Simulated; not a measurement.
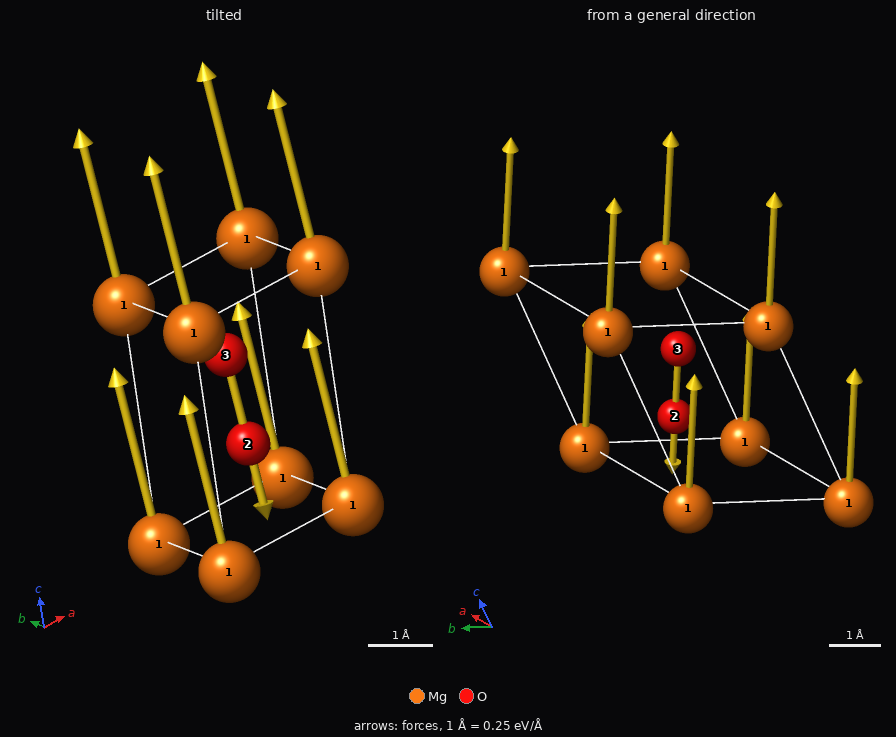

This spheres-only model is shown slightly off an axis and from a general direction. The cell (the run's own, in a reduced setting) is outlined; an atom on or near a face, edge or corner is repeated at each equivalent position. The arrows are the computed forces on the atoms.

System: MgO₂. Theory: DFT PBEsol, scalar-relativistic, plane waves, PAW. Numerical settings: plane-wave cutoff 420 eV, k-points about 0.19 Å⁻¹ apart, Gaussian smearing of 0.05 eV, no spin polarisation.

> Do the forces show a relaxed structure?

No. The atoms still feel forces of up to about 0.63 eV/Å, far above a usual threshold of 0.01 to 0.03 eV/Å.

The cell started as a structure listed in the Materials Project. The cell was then strained or its atoms displaced on purpose. It was run through an electronic-structure code as a DFT input.

Timing: the PBEsol single point behind this (3 atoms in its input) took 6.6 s of wall time on one thread of Intel Xeon at 2.7 GHz, with a peak memory of 0.4 GiB. The host was shared, so the time is rough. The program was a development build.
